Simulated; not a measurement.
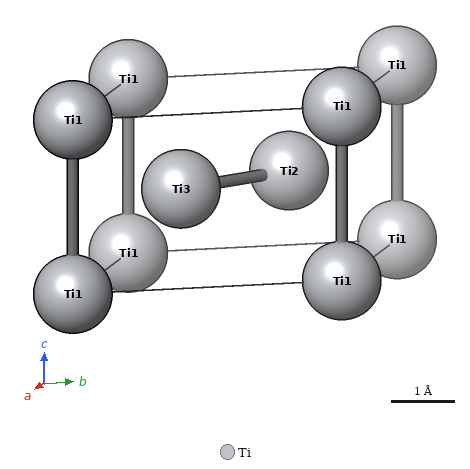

**Figure 1.** The input geometry of the first run (ball-and-stick view of the cell of the calculation, seen slightly off an axis; atoms are numbered from 1 in the order of the input).

# Mending a single-point calculation on Ti

System: Ti (P6/mmm, 3 atoms in the cell).
Method of the first run: DFT, PBEsol, plane waves, PAW, no spin polarisation.

The structure derives from a Materials Project entry. Some settings of this run were made unusual or wrong on purpose. Text and figures count atoms from 1; the logs count them from 0 in places.

Input, the first run:
```yaml
crystal:
  lattice:
    - [4.5152900523, 0.0, 0.0]
    - [-2.2576450261, 3.9103558907, 0.0]
    - [0.0, 0.0, 2.7987936485]
  atoms:
    - { symbol: Ti, position: [0.0, 0.0, 0.0] }
    - { symbol: Ti, position: [0.3333333333, 0.6666666667, 0.5] }
    - { symbol: Ti, position: [0.6666666667, 0.3333333333, 0.5] }
basis:
  ecutwfc: 420
kpoints:
  mp_grid: { grid: [1, 1, 1] }
hamiltonian:
  xc: pbesol
scf:
  occupations: { method: gaussian, width: 0.1 }
  max_iter: 75
output:
  forces: true
  eigenvalues: true
  stress: true
```

Launched with:
```bash
dft run input.yaml --threads 1 --pin off --max-ram 2560MiB --backend cpu --events-out ev --progress --plain --runs-dir out
```

Hardware: 1 thread of AMD EPYC (Zen 5), 32 GiB of memory available, shared host.

Output, shortened to warnings, some set-up lines, iterations and results (the first run):
```
Basis set: ecut = 420 eV, 951 PW (Γ), exchange–correlation on 64×64×40 points (8 copies of the dense FFT grid, shifted against one another)
Symmetry: 24 space group operations
k-points: 1
Initial density: superposition of atomic densities (neutral atoms: chi_scale 0, normalization atom), corrected by the library's trained network
[...]
SCF iter   1: F=—  HF=-7422.119929 eV  |F-HF|=—  |Δ(HF+E_count)|=         —  Δρ=7.46e-2  dr2=1.59e0  ethr=1.77e-3  ⟨swp⟩=3.0  Hψ=87  notcnv=0
SCF iter   2: F=—  HF=-7421.592553 eV  |F-HF|=—  |Δ(HF+E_count)|=   5.27e-1  Δρ=4.51e-2  dr2=6.83e-1  ethr=1.77e-3  ⟨swp⟩=2.0  Hψ=49  notcnv=0
SCF iter   3: F=—  HF=-7421.630269 eV  |F-HF|=—  |Δ(HF+E_count)|=   3.77e-2  Δρ=3.18e-2  dr2=5.42e-1  ethr=1.77e-3  ⟨swp⟩=2.0  Hψ=25  notcnv=0
SCF iter   4: F=—  HF=-7421.551552 eV  |F-HF|=—  |Δ(HF+E_count)|=   7.87e-2  Δρ=2.47e-2  dr2=3.76e-1  ethr=1.51e-3  ⟨swp⟩=2.0  Hψ=23  notcnv=0
SCF iter   5: F=—  HF=-7421.545769 eV  |F-HF|=—  |Δ(HF+E_count)|=   5.78e-3  Δρ=1.85e-2  dr2=2.16e-1  ethr=1.04e-3  ⟨swp⟩=1.0  Hψ=30  notcnv=0
[... 5 lines ...]
SCF iter  11: F=—  HF=-7421.534145 eV  |F-HF|=—  |Δ(HF+E_count)|=   9.05e-7  Δρ=1.34e-4  dr2=1.74e-5  ethr=4.46e-7  ⟨swp⟩=1.0  Hψ=22  notcnv=0
SCF iter  12: F=—  HF=-7421.534081 eV  |F-HF|=—  |Δ(HF+E_count)|=   6.37e-5  Δρ=4.50e-5  dr2=4.27e-7  ethr=4.83e-8  ⟨swp⟩=2.0  Hψ=28  notcnv=0
SCF iter  13: F=—  HF=-7421.534081 eV  |F-HF|=—  |Δ(HF+E_count)|=   4.04e-8  Δρ=3.05e-5  dr2=3.66e-7  ethr=1.19e-9  ⟨swp⟩=1.0  Hψ=22  notcnv=0
SCF iter  14: F=-7421.534081 eV  HF=-7421.534081 eV  |F-HF|=2.28e-8  |Δ(HF+E_count)|=   2.04e-8  Δρ=7.89e-6  dr2=3.44e-8  ethr=2.78e-10  ⟨swp⟩=2.0  Hψ=66  notcnv=0
SCF 1 converged in 14 iterations: F = -7421.534081 eV  dr2 = 3.44e-8
SCF converged after 14 iterations
Free energy (F): -7421.534081 eV
Harris-Foulkes:  -7421.534081 eV  (|F-HF|=2.28e-8)
Internal energy: -7421.421258 eV  (E = F + TS)
E sigma→0 (E₀):  -7421.477670 eV
Entropy (-TS):   -0.112823 eV (-37.608 meV/atom)
Fermi energy:    13.589252 eV
--- Per-component energies (eV) ---
  E_band       = -443.524655
  E_kinetic    = 820.518789
  E_local      = -2357.030442  (includes V_loc(G=0)·N_el)
  E_nonlocal   = 25.966215
  E_hartree    = 972.028058
  E_xc         = -291.510558
  E_vxc        = -366.325901  (∫ρ·V_xc dr)
  E_paw        = -3067.578279  (= ΣΔE_a)
  E_vpaw       = -510.710313  (= ΣTr[D̂ρ^β])
  E_aug_tail   = 0.000345  (compensation charges beyond the density's cutoff)
  E_ewald      = -3524.233539
  E_core_change = 0.418153  (= ΣΔE_core)
  E_smearing   = -0.112823  (= −TS)
  E_closure    = -0.000000  (closes the sum)
  Σ components = -7421.534081   (vs F -7421.534081, Δ=0.00e0)
--- Forces (eV/Å), atoms counted from 1 ---
  atom   1  Ti    -0.00000000    -0.00000000     0.00000000
  atom   2  Ti    -0.00000000    -0.00000000    -0.00000000
  atom   3  Ti    -0.00000000     0.00000000     0.00000000
  max |Σ_I F_I| component: 1.60e-23 eV/Å
--- Stress (GPa, compression-positive) ---
       40.298968       0.000000       0.000000
       -0.000000      40.298968       0.000000
        0.000000       0.000000     -17.729620
  P = ⅓ Tr σ = 20.9561 GPa (209.561 kbar)
```

**What should be changed in this input?**

The input was spoiled on purpose: one k-point for a small cell (`kpoints.mp_grid.grid`). One point cannot sample the zone of a small cell. The program still converged, but the numbers can't be taken as results for the intended system.

A run of the same system that converges differs from this input as follows (lines with − go, lines with + come):
```diff
-  mp_grid: { grid: [1, 1, 1] }
+  mp_grid: { grid: [9, 9, 12] }
-  max_iter: 75
```

Output, shortened to warnings, some set-up lines, iterations and results (the second run):
```
Basis set: ecut = 420 eV, 951 PW (Γ), exchange–correlation on 64×64×40 points (8 copies of the dense FFT grid, shifted against one another)
Symmetry: 24 space group operations
k-points: 84 of 972
Initial density: superposition of atomic densities (neutral atoms: chi_scale 0, normalization atom), corrected by the library's trained network
[...]
SCF iter   1: F=—  HF=-7421.763431 eV  |F-HF|=—  |Δ(HF+E_count)|=         —  Δρ=1.30e-2  dr2=9.30e-2  ethr=1.77e-3  ⟨swp⟩=4.0  Hψ=6300  notcnv=0
SCF iter   2: F=—  HF=-7421.746450 eV  |F-HF|=—  |Δ(HF+E_count)|=   1.70e-2  Δρ=7.07e-3  dr2=3.42e-2  ethr=2.58e-4  ⟨swp⟩=2.0  Hψ=2817  notcnv=0
SCF iter   3: F=—  HF=-7421.740407 eV  |F-HF|=—  |Δ(HF+E_count)|=   6.04e-3  Δρ=5.33e-4  dr2=1.46e-4  ethr=9.50e-5  ⟨swp⟩=2.0  Hψ=2491  notcnv=0
SCF iter   4: F=—  HF=-7421.740443 eV  |F-HF|=—  |Δ(HF+E_count)|=   3.61e-5  Δρ=2.05e-4  dr2=1.98e-5  ethr=4.07e-7  ⟨swp⟩=2.2  Hψ=3267  notcnv=0
SCF iter   5: F=—  HF=-7421.740388 eV  |F-HF|=—  |Δ(HF+E_count)|=   5.53e-5  Δρ=2.78e-5  dr2=1.62e-7  ethr=5.51e-8  ⟨swp⟩=2.0  Hψ=3236  notcnv=0
SCF iter   6: F=-7421.740388 eV  HF=-7421.740388 eV  |F-HF|=1.62e-8  |Δ(HF+E_count)|=   2.77e-7  Δρ=6.66e-6  dr2=2.44e-8  ethr=2.78e-10  ⟨swp⟩=5.1  Hψ=7013  notcnv=0
SCF 1 converged in 6 iterations: F = -7421.740388 eV  dr2 = 2.44e-8
SCF converged after 6 iterations
Free energy (F): -7421.740388 eV
Harris-Foulkes:  -7421.740388 eV  (|F-HF|=1.62e-8)
Internal energy: -7421.728158 eV  (E = F + TS)
E sigma→0 (E₀):  -7421.734273 eV
Entropy (-TS):   -0.012230 eV (-4.077 meV/atom)
Fermi energy:    13.981827 eV
--- Per-component energies (eV) ---
  E_band       = -442.632030
  E_kinetic    = 820.243752
  E_local      = -2361.963715  (includes V_loc(G=0)·N_el)
  E_nonlocal   = 28.548955
  E_hartree    = 974.483879
  E_xc         = -291.169713
  E_vxc        = -365.945960  (∫ρ·V_xc dr)
  E_paw        = -3068.056275  (= ΣΔE_a)
  E_vpaw       = -512.480249  (= ΣTr[D̂ρ^β])
  E_aug_tail   = 0.000346  (compensation charges beyond the density's cutoff)
  E_ewald      = -3524.233539
  E_core_change = 0.418153  (= ΣΔE_core)
  E_smearing   = -0.012230  (= −TS)
  E_closure    = -0.000000  (closes the sum)
  Σ components = -7421.740388   (vs F -7421.740388, Δ=0.00e0)
--- Forces (eV/Å), atoms counted from 1 ---
  atom   1  Ti     0.00000000     0.00000000     0.00000000
  atom   2  Ti     0.00000000     0.00000000    -0.00000000
  atom   3  Ti     0.00000000    -0.00000000     0.00000000
  max |Σ_I F_I| component: 1.31e-30 eV/Å
--- Stress (GPa, compression-positive) ---
       -0.027014      -0.000000      -0.000000
       -0.000000      -0.027014      -0.000000
       -0.000000      -0.000000       0.026266
  P = ⅓ Tr σ = -0.0093 GPa (-0.093 kbar)
```

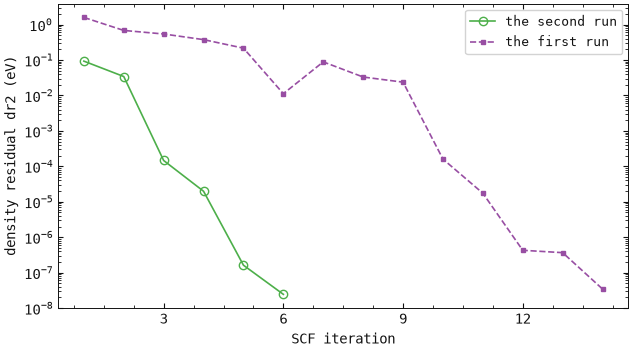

**Figure 2.** Convergence of the two runs: density residual dr2 against the SCF iteration. The second run takes 6 iterations in all, and the first run takes 14.

The two runs side by side:

```csv
quantity,the first run,the second run
outcome,converged,converged
free energy per atom (eV),−2473.8447,−2473.9135
"energy per atom, smearing taken to zero (eV)",−2473.8259,−2473.9114
pressure (GPa),20.96,−0.01
largest force (eV/Å),0.000,0.000
SCF iterations,14,6
irreducible k-points,1,84
plane waves at Γ,951,951
```

The free energy of the second run is 68.8 meV per atom lower, which comes mainly from the change of mesh; a solver setting shouldn't move a converged energy. The pressure goes from 20.96 to −0.01 GPa. The SCF takes 6 iterations against 14. The irreducible k-points go from 1 to 84.
